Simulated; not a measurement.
The cell of K$_{3}$IO in space group Pm-3m. Source of the atomic positions: a calculation's input that goes back to an entry of the Crystallography Open Database (an earlier step may have relaxed or displaced it).

```yaml
crystal:
  lattice:
    - [5.28300, 0.00000, 0.00000]
    - [0.00000, 5.28300, 0.00000]
    - [0.00000, 0.00000, 5.28300]
  atoms:
    - { symbol: K, position: [0.50000, 0.00000, 0.00000] }
    - { symbol: K, position: [0.00000, 0.50000, 0.00000] }
    - { symbol: K, position: [0.00000, 0.00000, 0.50000] }
    - { symbol: I, position: [0.50000, 0.50000, 0.50000] }
    - { symbol: O, position: [0.00000, 0.00000, 0.00000] }
```

At each point the valence sum V of a K+ ion is computed from the anions within 5 Å (s = exp((R0 − d)/b), R0 fitted to published crystal structures with b = 0.37 Å; R0: K+–I 2.916 Å, K+–O 2.088 Å). The other K+ ions are ignored. This is an empirical screen for pathways, not an energy calculation.

**Along which directions could K+ move by this screen (counting the regions that come within 0.6 Å of a K site)?**

No path opens below 0.7 v.u. These are grid estimates, good to about 0.1 v.u.

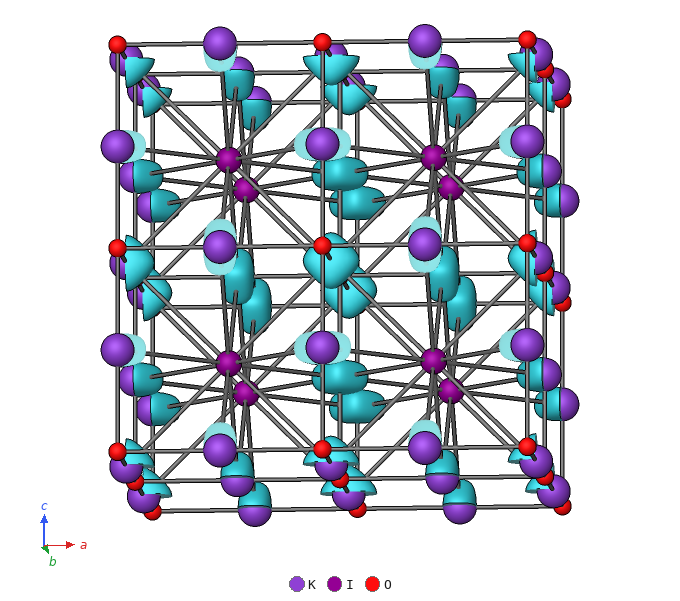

Bond-valence mismatch map for K+ in K$_{3}$IO (Pm-3m, No. 221): the teal surface encloses the points where |V − 1| < 0.2 v.u. (2×2×2 cells, view from a free direction). Pale faces close the region where the drawn box cuts it.

**What is the valence sum at the K sites themselves?**

0.88 v.u., against the formal 1.

Time and hardware: the PBEsol single point behind this (5 atoms in its input) took 11 s (wall time) on one thread (processor not recorded). Command: `dft run input.yaml --threads 1 --pin off --max-ram 1228MiB --backend cpu --events-out ev --progress --plain --runs-dir out`. The program was a development build.
